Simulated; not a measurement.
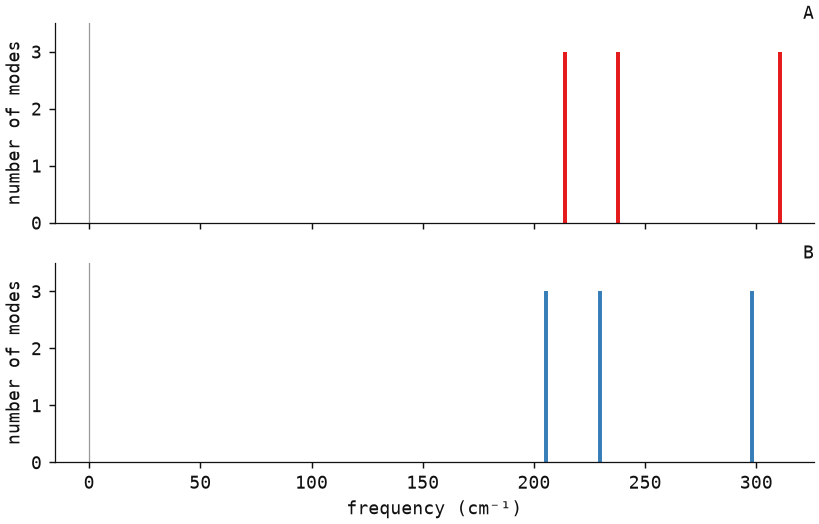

The figure compares two calculations of the zone-centre optical phonon frequencies (the three acoustic modes are left out). The first is for TiCo₃, space group Pm-3m (No. 221).

Cell as given: a = 3.494 Å, b = 3.494 Å, c = 3.494 Å, α = 90.00°, β = 90.00°, γ = 90.00°; 4 atoms.

How it was computed, with an electronic-structure code: harmonic phonon frequencies at the zone centre with atoms at rest in the given cell, without the long-range term of polar modes, the three translations left out, imaginary frequencies are negative; plane waves with PAW datasets, Γ-centred k mesh. Level: LDA, no spin polarisation.

- wave cutoff: 420 eV
- k mesh: 12×12×12
- occupations: Fermi–Dirac
- smearing width: 0.15 eV
- pressure: 0 GPa
- phonon method: linear response

In the second, the cell is compressed by 1.8 % in volume, to 10.47 Å³/atom, with shape and atoms relaxed (pressure 5 GPa against 0).

### Which of A and B is the second calculation, and what did the change do?

A. The highest mode rises from 297.9 to 310.4 cm⁻¹ (+4.2 %) and the lowest optical mode rises from 205.5 to 213.9 cm⁻¹ (+4.1 %). The shift of the highest mode amounts to a Grüneisen parameter of 2.20.

For both, limits of the calculation: metal sensitive to the k mesh; no spin polarisation, a magnetic state may lie lower.

Timing: two timed runs behind this (LDA phonon) took 2.4 min of wall time each, on 2 threads of Arm Neoverse V1. Launch command: `dft run input.yaml --threads 2 --pin off --max-ram 6144MiB --backend cpu --events-out ev --progress --plain --runs-dir out`. The hosts were shared with other jobs. The program was a development build.
